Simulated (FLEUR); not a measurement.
## A series of single points on TaW

System: TaW (Cmmm, 2 atoms in the cell).
Method: Kohn-Sham DFT of a periodic cell, r2SCAN, all-electron, no spin polarisation (FLEUR MaX-R8.1 (later development tree)).

The 5 runs differ only in the geometry, by an even scaling of the cell at fixed fractional positions. The structure derives from a Materials Project entry.

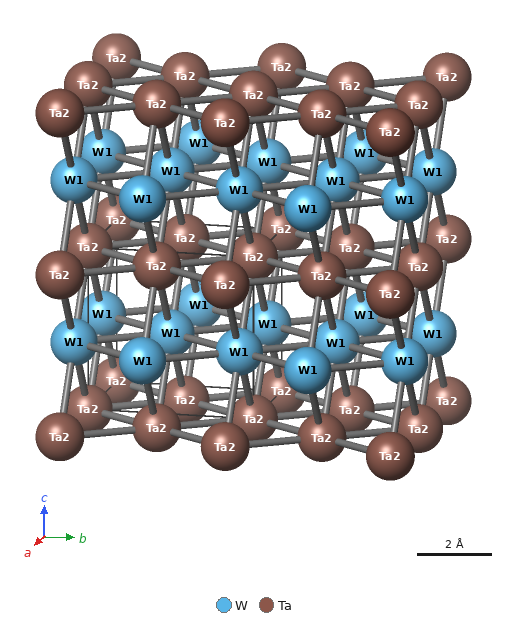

Figure 1. The structure of run 3 (ball-and-stick view of the cell 2 times as large as that of the calculation, set on its symmetry axes, repeated 2 × 2 × 2, seen slightly off an axis; atoms are numbered from 1 in the order of the input).

### Input of run 3
```
<?xml version="1.0" encoding="UTF-8" standalone="no"?>
<fleurInput fleurInputVersion="0.39">
   <comment>
      TaW                                                                                                 
   </comment>
   <calculationSetup>
      <cutoffs Kmax="4.15" Gmax="12.9" GmaxXC="12.9" numbands="0"/>
      <scfLoop itmax="80" minDistance="0.0001" maxIterBroyd="30" imix="Anderson" alpha="0.05" precondParam="0.0" spinf="2.0" sdNocoIR="T"/>
      <coreElectrons ctail="F" frcor="F" kcrel="0" coretail_lmax="0"/>
      <xcFunctional name="LibXC" relativisticCorrections="F">
         <LibXCName exchange="mgga_x_r2scan" correlation="mgga_c_r2scan"/>
         <AuxGGA exchange="117" correlation="130"/>
      </xcFunctional>
      <magnetism jspins="1"/>
      <soc l_soc="F" theta="0.0" phi="0.0" spav="F"/>
      <expertModes spex="0" secvar="F"/>
      <geometryOptimization l_f="F" forcealpha="1.0" forcemix="BFGS" epsdisp="0.00001" epsforce="0.00001"/>
      <ldaU l_linMix="F" mixParam="0.05" spinf="1.0"/>
   </calculationSetup>
   <cell>
      <bzIntegration valenceElectrons="55.0" mode="hist" fermiSmearingEnergy="0.00183747">
         <kPointListSelection listName="default-1"/>
         <!-- k-points included here -->
         <xi:include xmlns:xi="http://www.w3.org/2001/XInclude" href="kpts.xml"> </xi:include>
      </bzIntegration>
      <!-- symmetry operations included here -->
      <xi:include xmlns:xi="http://www.w3.org/2001/XInclude" href="sym.xml"> </xi:include>
      <bulkLattice scale="1.0000000000">
         <bravaisMatrix>
            <row-1>    3.0502613429319871    -4.3596463574683773     0.0000000000000000</row-1>
            <row-2>    3.0502613429319871     4.3596463574683773     0.0000000000000000</row-2>
            <row-3>    0.0000000000000000     0.0000000000000000     8.5442046951019002</row-3>
         </bravaisMatrix>
      </bulkLattice>
   </cell>
   <atomSpecies>
      <species name="Tungsten (W)" element="W" atomicNumber="74">
         <mtSphere radius="2.36" gridPoints="803" logIncrement="0.017"/>
         <atomicCutoffs lmax="10" lnonsphr="10"/>
         <electronConfig flipSpins="F">
            <coreConfig>(1s1/2) (2s1/2) (2p1/2) (2p3/2) (3s1/2) (3p1/2) (3p3/2) (4s1/2) (3d3/2) (3d5/2) (4p1/2) (4p3/2) (4d3/2) (4d5/2)</coreConfig>
            <valenceConfig>(5s1/2) (5p1/2) (5p3/2) (6s1/2) (4f5/2) (4f7/2) (5d3/2) (5d5/2)</valenceConfig>
            <stateOccupation state="(5d3/2)" spinUp="0.800000" spinDown="0.800000"/>
            <stateOccupation state="(5d5/2)" spinUp="1.200000" spinDown="1.200000"/>
         </electronConfig>
         <energyParameters s="6" p="6" d="5" f="4"/>
         <lo type="SCLO" l="0" n="5" eDeriv="0"/>
         <lo type="SCLO" l="1" n="5" eDeriv="0"/>
         <lo type="SCLO" l="2" n="5" eDeriv="2"/>
         <lo type="SCLO" l="3" n="4" eDeriv="2"/>
      </species>
      <species name="Tantalum (Ta)" element="Ta" atomicNumber="73">
         <mtSphere radius="2.36" gridPoints="803" logIncrement="0.017"/>
         <atomicCutoffs lmax="10" lnonsphr="10"/>
         <electronConfig flipSpins="F">
            <coreConfig>(1s1/2) (2s1/2) (2p1/2) (2p3/2) (3s1/2) (3p1/2) (3p3/2) (4s1/2) (3d3/2) (3d5/2) (4p1/2) (4p3/2) (4d3/2) (4d5/2)</coreConfig>
            <valenceConfig>(5s1/2) (5p1/2) (5p3/2) (6s1/2) (4f5/2) (4f7/2) (5d3/2) (5d5/2)</valenceConfig>
            <stateOccupation state="(5d3/2)" spinUp="0.600000" spinDown="0.600000"/>
            <stateOccupation state="(5d5/2)" spinUp="0.900000" spinDown="0.900000"/>
         </electronConfig>
         <energyParameters s="6" p="6" d="5" f="4"/>
         <lo type="SCLO" l="0" n="5" eDeriv="0"/>
         <lo type="SCLO" l="1" n="5" eDeriv="0"/>
         <lo type="SCLO" l="2" n="5" eDeriv="2"/>
         <lo type="SCLO" l="3" n="4" eDeriv="2"/>
      </species>
   </atomSpecies>
   <atomGroups>
      <atomGroup species="Tungsten (W)">
         <relPos label="                   1">1.000/2.000 1.000/2.000 1.000/2.000</relPos>
         <force calculate="T" relaxXYZ="TTT"/>
      </atomGroup>
      <atomGroup species="Tantalum (Ta)">
         <relPos label="                   2">.0000000000 .0000000000 .0000000000</relPos>
         <force calculate="T" relaxXYZ="TTT"/>
      </atomGroup>
   </atomGroups>
   <output dos="F" band="F" slice="F">
      <checks vchk="F" cdinf="F"/>
      <bandDOS minEnergy="-.5*Htr" maxEnergy="0.5*Htr" sigma="0.015" storeEVData="T"/>
      <vacuumDOS vacdos="F" integ="F" star="F" nstars="0" locx1="0.0" locy1="0.0" locx2="0.0" locy2="0.0" nstm="0" tworkf="0.0"/>
      <unfoldingBand unfoldBand="F" supercellX="1" supercellY="1" supercellZ="1"/>
      <plotting iplot="0" polar="F">
         <plot TwoD="T" vec1="  1.0  0.0  0.0" vec2="  0.0  1.0  0.0" vec3="  0.0  0.0  1.0" zero="  0.0  0.0  0.0" file="plot"/>
      </plotting>
      <chargeDensitySlicing numkpt="0" minEigenval="0.0" maxEigenval="0.0" nnne="0" pallst="F"/>
      <specialOutput eonly="F"/>
      <moessbauerParams electricFieldGradient="T" isomerShift="T" coreHyperfine="T" valenceHyperfine="T"/>
      <magneticCircularDichroism mcd="F" energyLo="-10.0" energyUp="0.0"/>
   </output>
  <!-- We include the file relax.xml here to enable relaxations (see documentation) -->
  <xi:include xmlns:xi="http://www.w3.org/2001/XInclude" href="relax.xml"> <xi:fallback/> </xi:include>
</fleurInput>
```

Command:
```bash
inpgen -f crystal.txt -profile fastHighL; fleur_MPI
```

Run 2 has the same physical settings and fractional positions; its lattice vectors (Å) are:
```
   1.592314   -2.275846    0.000000
   1.592314    2.275846    0.000000
   0.000000    0.000000    4.460291
```

### Results, with one run withheld

```tsv
run	volume per atom (Å³)	free energy per atom, from the lowest run given (meV)
1	15.827	47.08
2	16.163	?
3	16.837	0.00
4	17.510	23.63
5	17.847	49.02
```

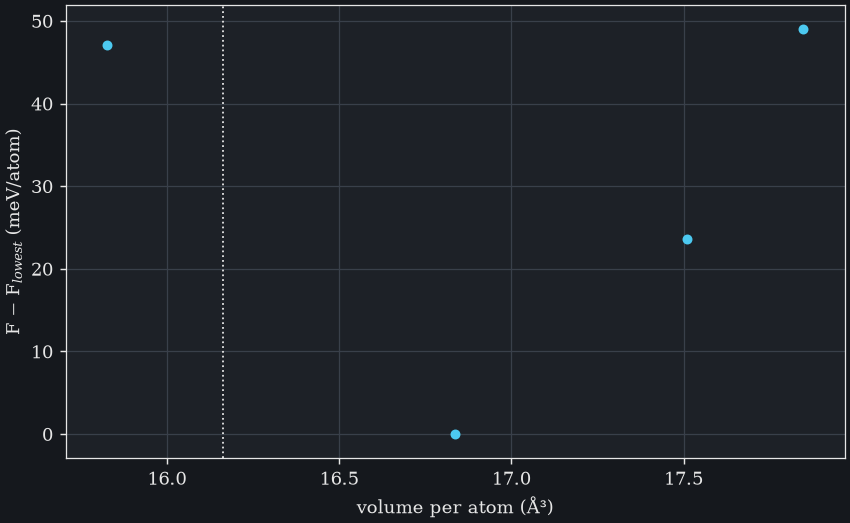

Figure 2. Free energy per atom of the runs given; the dotted line marks run 2.

Estimate the energy of run 2 from the others.

A quadratic polynomial in V^(−2/3) (the Birch–Murnaghan form), fitted to the 4 runs given, misses them by at most 0.03 meV per atom. With x = V^(−2/3) − 0.15140 Å⁻², it reads F = 1.6534 − 3087.1 x + 1.2944e+06 x² (meV per atom). At run 2 it gives 18.87 meV per atom, and the run itself gives 18.96. The fit has its minimum at 16.776 Å³ per atom, where V d²F/dV² gives 256 GPa. Cell shape and fractional positions are held, so this is the stiffness under even scaling; the relaxed bulk modulus wasn't computed.

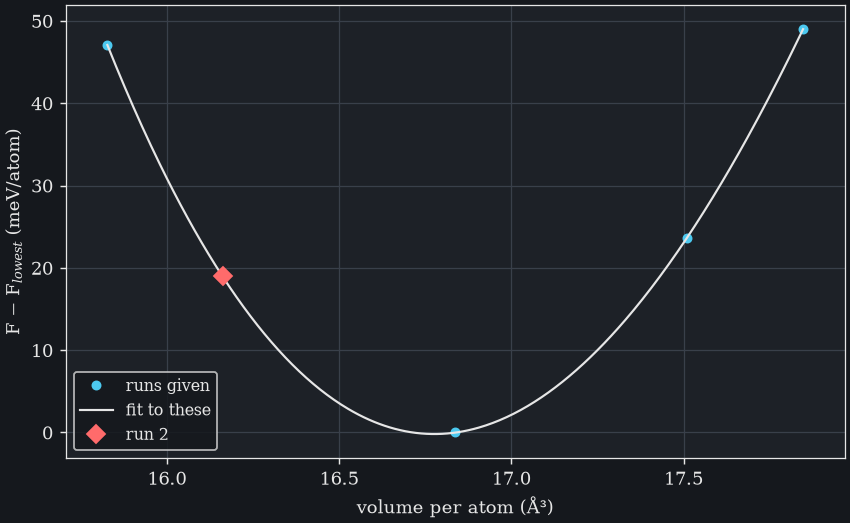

Figure 3. The fit and the withheld run.

### End of the output (run 2)
```
[...]
The functional 'Perdew, Burke & Ernzerhof' is a correlation functional, it belongs to the 'GGA' family and is defined in the reference(s):
[1] J. P. Perdew, K. Burke, and M. Ernzerhof.,  Phys. Rev. Lett. 77, 3865 (1996)
[2] J. P. Perdew, K. Burke, and M. Ernzerhof.,  Phys. Rev. Lett. 78, 1396 (1997)
 Using same functional for VXC and EXC

 Iteration:    14   Distance:       0.00267620 me/bohr^3
The functional 'Hammer, Hansen, and Norskov' is an exchange functional, it belongs to the 'GGA' family and is defined in the reference(s):
[1] B. Hammer, L. B. Hansen, and J. K. Nørskov.,  Phys. Rev. B 59, 7413 (1999)
The functional 'Perdew, Burke & Ernzerhof' is a correlation functional, it belongs to the 'GGA' family and is defined in the reference(s):
[1] J. P. Perdew, K. Burke, and M. Ernzerhof.,  Phys. Rev. Lett. 77, 3865 (1996)
[2] J. P. Perdew, K. Burke, and M. Ernzerhof.,  Phys. Rev. Lett. 78, 1396 (1997)
 Using same functional for VXC and EXC

 Iteration:    15   Distance:       0.00059152 me/bohr^3
The functional 'Hammer, Hansen, and Norskov' is an exchange functional, it belongs to the 'GGA' family and is defined in the reference(s):
[1] B. Hammer, L. B. Hansen, and J. K. Nørskov.,  Phys. Rev. B 59, 7413 (1999)
The functional 'Perdew, Burke & Ernzerhof' is a correlation functional, it belongs to the 'GGA' family and is defined in the reference(s):
[1] J. P. Perdew, K. Burke, and M. Ernzerhof.,  Phys. Rev. Lett. 77, 3865 (1996)
[2] J. P. Perdew, K. Burke, and M. Ernzerhof.,  Phys. Rev. Lett. 78, 1396 (1997)
 Using same functional for VXC and EXC

 Iteration:    16   Distance:       0.00028519 me/bohr^3
The functional 'Hammer, Hansen, and Norskov' is an exchange functional, it belongs to the 'GGA' family and is defined in the reference(s):
[1] B. Hammer, L. B. Hansen, and J. K. Nørskov.,  Phys. Rev. B 59, 7413 (1999)
The functional 'Perdew, Burke & Ernzerhof' is a correlation functional, it belongs to the 'GGA' family and is defined in the reference(s):
[1] J. P. Perdew, K. Burke, and M. Ernzerhof.,  Phys. Rev. Lett. 77, 3865 (1996)
[2] J. P. Perdew, K. Burke, and M. Ernzerhof.,  Phys. Rev. Lett. 78, 1396 (1997)
 Using same functional for VXC and EXC

 Iteration:    17   Distance:       0.00006074 me/bohr^3

 ********************************************************************
 Run finished successfully
 Stop message:
   all done
 ********************************************************************
```

Notes: Spin–orbit coupling is left out, which matters for Ta and W.

Run times: 5 timed runs behind this (r2SCAN equation of state; inputs of 2 atoms) took 2.4 to 3.1 min of wall time each (median 2.8 min), on one thread of Arm Neoverse V2. The hosts were shared, so the times are rough.
